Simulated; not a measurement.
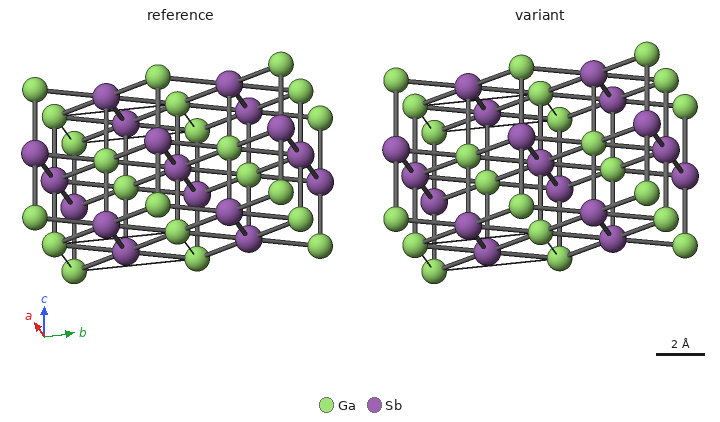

Left: a symmetric starting cell of GaSb. Right: the same structure after one change, at the same scale. Style: ball-and-stick. Shown: the conventional cell (2 times the calculation's cell), repeated 2 × 2 × 1 with one cell outlined, from a free direction. Lengths and directions refer to the drawn axes.

These are results of DFT PBEsol, scalar-relativistic, plane waves, PAW, not measurements. Settings: plane-wave cutoff 420 eV; k-point mesh 16 × 16 × 16; occupations gaussian; smearing width 0.1 eV; no spin polarisation.

Q: Which change leads from the left to the right?

A: The cell is strained by +8.6 % along c, +2.0 % along b, −2.8 % along a (volume +7.6 %), the atoms keeping their fractional coordinates. No relaxation follows. The starting cell wasn't computed here and needn't be at equilibrium, so the pressure needn't be due to the change alone.

Q: What does the change do?

A: The pressure is −4.8 GPa (not all of it need come from the change, since the unchanged cell can be under pressure at this level too). The principal stresses (compression positive) are −0.9 GPa along a, −4.6 GPa along b, −8.9 GPa along c. All forces vanish by symmetry. Near-neighbour distances before and after: Ga–Sb 2.893 → 3.142 Å, Sb–Sb 3.112 → 3.024 Å, Ga–Sb 3.095 → 3.119 Å. The space group stays Immm (No. 71).

Time and hardware: the PBEsol single point behind this (2 atoms in its input) took 93 s of wall time on one thread (processor not recorded). Command: `dft run input.yaml --threads 1 --pin off --max-ram 1331MiB --backend cpu --events-out ev --progress --plain --runs-dir out`. The program was a development build.
